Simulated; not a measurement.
TlF, space group Pbcm (No. 57), a = 6.599 Å, b = 6.038 Å, c = 5.183 Å, α = 90.00°, β = 90.00°, γ = 90.00°

```csv
site,Wyckoff,x,y,z
Tl,4d,0.2335,0.4961,0.2500
F,4d,0.8653,0.5891,0.2500
```

Origin: the geometry relaxed with DFT PBE, scalar-relativistic, plane waves, PAW.

Q: Describe the coordination of Tl.

A: TlF4: a strongly distorted see-saw (coordination number 4, S = 3.50; next best square plane, S = 14.0). Bonds: 1 × Tl–F 2.49 Å, 1 × Tl–F 2.54 Å and 2 × Tl–F 2.72 Å. The next neighbour, not counted, lies at 3.64 Å.

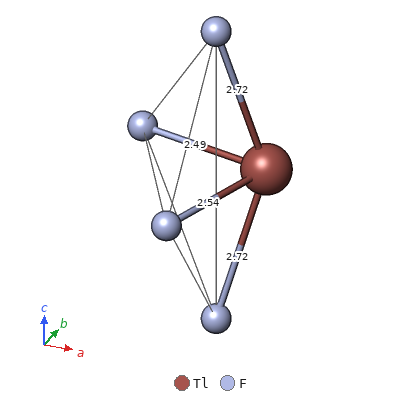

The polyhedron about Tl. Continuous shape measures are computed against ideal polyhedra (0 is ideal; above about 3 the distortion is strong).

Timing: the PBE cell relaxation behind this (8 atoms in its input) took 4.7 min on one thread of Arm Neoverse V2, with a peak memory of 0.54 GiB. The host was shared, so the time is rough. The program was a development build.
